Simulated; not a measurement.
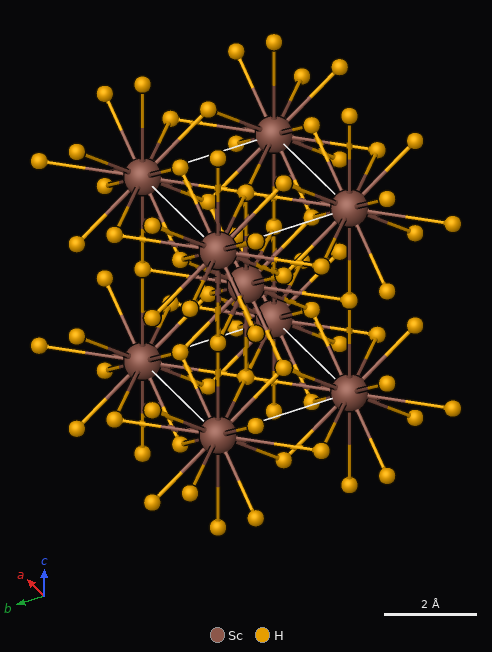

This is a symmetric starting cell of ScH3. A ball-and-stick model of the conventional cell (2 times the calculation's cell), seen from a free direction. Lengths and directions refer to the drawn axes.

Computed with DFT PBE, scalar-relativistic, plane waves, PAW. (plane-wave cutoff 420 eV; k-point mesh 16 × 16 × 16; occupations gaussian; smearing width 0.1 eV; no spin polarisation)

Change: The cell is strained by −4.8 % along c and −3.3 % across it (volume −10.9 %) and atoms are displaced by up to 0.38 Å (root mean square over those that move 0.24 Å) relative to the cell: Sc 0.01 Å along −c. No relaxation follows. The starting cell wasn't computed here and needn't be at equilibrium, so the pressure needn't be due to the change alone.

What does the calculation give for the changed structure?

The pressure is 20.4 GPa (not all of it need come from the change, since the unchanged cell can be under pressure at this level too). The principal stresses (compression positive) are 18.5 GPa along c and 21.4 GPa across it. The largest force is 1.7 eV/Å, on the Sc atom, along +c. The forces mostly point back along the displacements (cosine −0.77). Among the bonded contacts that change: H–Sc 2.444 → 1.956 to 2.699 Å, H–Sc 2.062 → 1.868 to 2.115 Å, H–Sc 2.349 → 2.302 Å. The space group (tolerance 0.01 Å) goes from I4/mmm (No. 139) to I4mm (No. 107).

The changed structure in the same view:

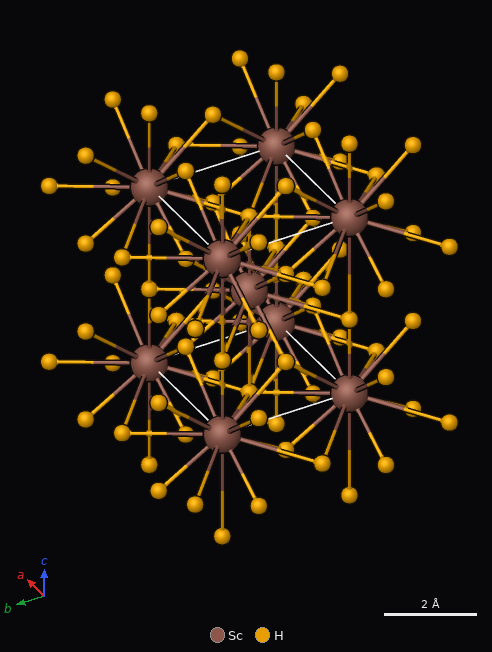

Time and hardware: the PBE single point behind this (4 atoms in its input) took 4.1 s on one thread (processor not recorded). Command: `dft run input.yaml --threads 1 --pin off --max-ram 1331MiB --backend cpu --events-out ev --progress --plain --runs-dir out`. The program was a development build.
